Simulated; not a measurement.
ZnGa23N24 (cell with a defect)

```
Zn Ga N
1.0
    -3.21837    5.57438    5.24317
    -3.21837   -5.57438    5.24317
     6.43674    0.00000    5.24317
Zn Ga N
1 23 24
Cartesian
  0.0000 -1.8582 7.8770
  -1.6088 0.9204 7.8564
  1.6000 -4.6400 7.8634
  3.2107 -1.8541 7.8563
  -3.2092 -1.8528 7.8635
  -1.6018 -4.6407 7.8564
  1.6092 0.9184 7.8635
  1.6085 0.9308 13.1029
  -0.0012 3.7148 7.8597
  4.8295 0.9287 7.8598
  0.0000 -1.8581 13.1018
  0.0000 -1.8581 2.6217
  -1.5985 -0.9318 10.4867
  -3.2169 1.8544 10.4887
  -0.0030 -3.7056 10.4867
  1.6014 -0.9369 10.4867
  -4.8268 -0.9271 10.4805
  0.0037 1.8587 5.2366
  -0.0013 1.8546 10.4797
  3.2160 -3.7133 10.4797
  1.6116 -0.9259 5.2456
  3.2197 1.8565 10.4805
  1.6072 4.6450 10.4805
  -1.6131 -0.9285 5.2456
  0.0000 -1.8582 9.8962
  -1.6069 0.9275 9.8274
  1.6069 -4.6451 9.8387
  3.2158 -1.8593 9.8274
  -3.2171 -1.8562 9.8388
  1.6095 0.9319 4.5843
  1.6102 0.9269 9.8388
  -4.8320 0.9301 9.8296
  0.0014 3.7120 9.8297
  -1.6061 0.9324 4.5865
  3.2184 3.7163 9.8346
  0.0000 -1.8581 4.5892
  -1.6571 -0.9017 7.1871
  -3.2214 1.8643 7.2110
  0.0002 -3.7715 7.1871
  1.6569 -0.9012 7.1871
  1.6093 -0.9261 12.4672
  -3.2180 -3.7142 7.2111
  0.0016 1.8568 7.2112
  -0.0020 1.8574 12.4544
  -1.6130 4.6396 7.2109
  3.2209 1.8565 7.2240
  -1.6118 -0.9304 12.4672
  4.8344 -0.9295 7.2110
```

Spin-polarised.

Computed with an electronic-structure code, DFT PBE, scalar-relativistic, plane waves, PAW.

In a PAW calculation such maps are meaningful between the atoms, not at the nuclei.

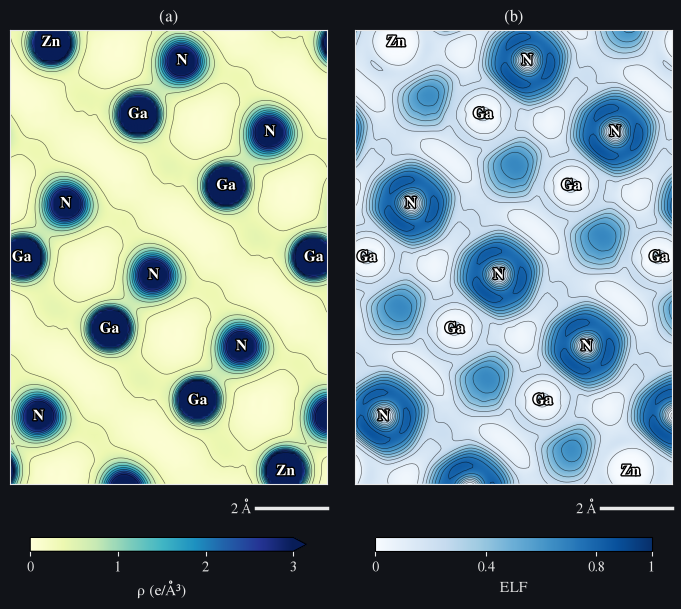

Figure 1. (a) valence electron density; (b) ELF on the (11̄0) plane of the calculation cell.

> What does the map show?

The section cuts through Zn, Ga and N sites.
Atoms just off the plane (Ga, 0.9 Å away and N, 0.9 Å away) can leave unmarked features too.
Ga–N (1.97 Å): ρ is about 0.72 e/Å³ halfway; the ELF peaks at about 0.85 in the valence shell of N, 0.7 Å from its nucleus, and is about 0.45 at the midpoint.

Between the atoms the lowest density in this plane is 0.05 e/Å³.

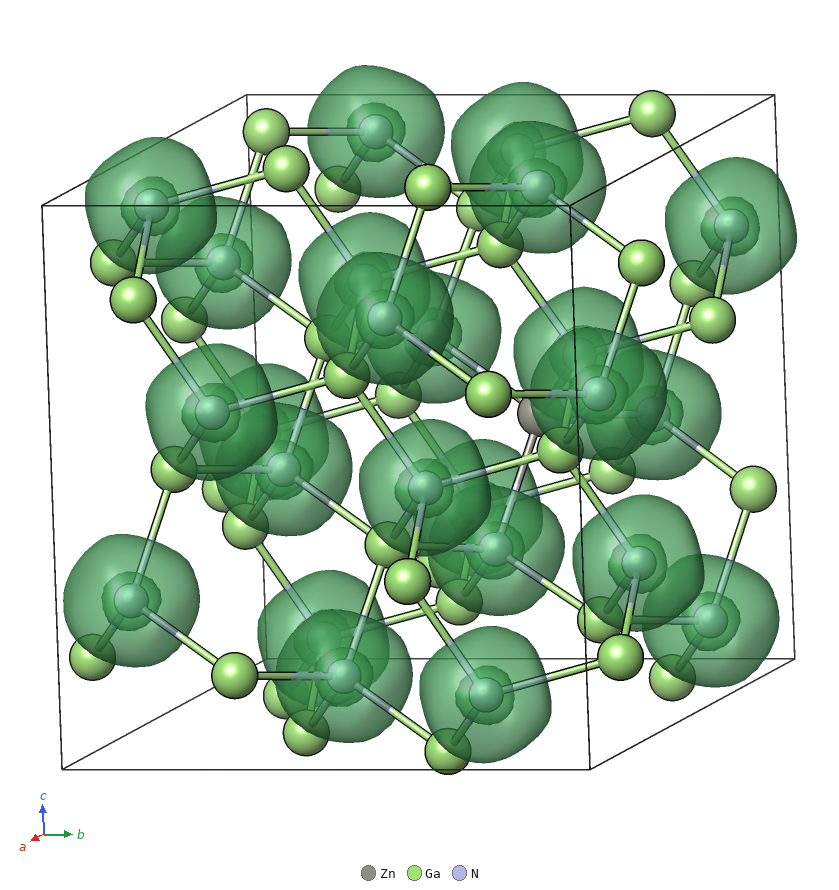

Figure 2. Isosurface of the electron localisation function at 0.65 (green), seen slightly off an axis. Core shells and regions of very low density are left out. Sticks mark near contacts.

> Where are the electrons localised?

The ELF exceeds this value in 24 regions wrapped around N (the valence shell of each), counted in one cell of 48 atoms. Any copies at cell faces, edges or corners count once. Along the contacts the grid gives the following. Ga–N (1.94 Å): the ELF peaks at about 0.85 in the valence shell of N, 0.7 Å from its nucleus, and is about 0.50 at the midpoint. Zn–N (2.02 Å): the ELF peaks at about 0.85 in the valence shell of N, 0.7 Å from its nucleus, and is about 0.35 at the midpoint.

> Metal or insulator at this level of theory?

It has no gap at the Fermi level at this level of theory.

A run of the PBE relaxation behind this (48 atoms in its input) took 4.2 min of wall time on 4 threads of Arm Neoverse V1, with a peak memory of 3 GiB. The command was `dft run input.yaml --threads 4 --pin off --max-ram 6144MiB --backend cpu --events-out ev --progress --plain --runs-dir out`. The host was shared, and the program was a development build.
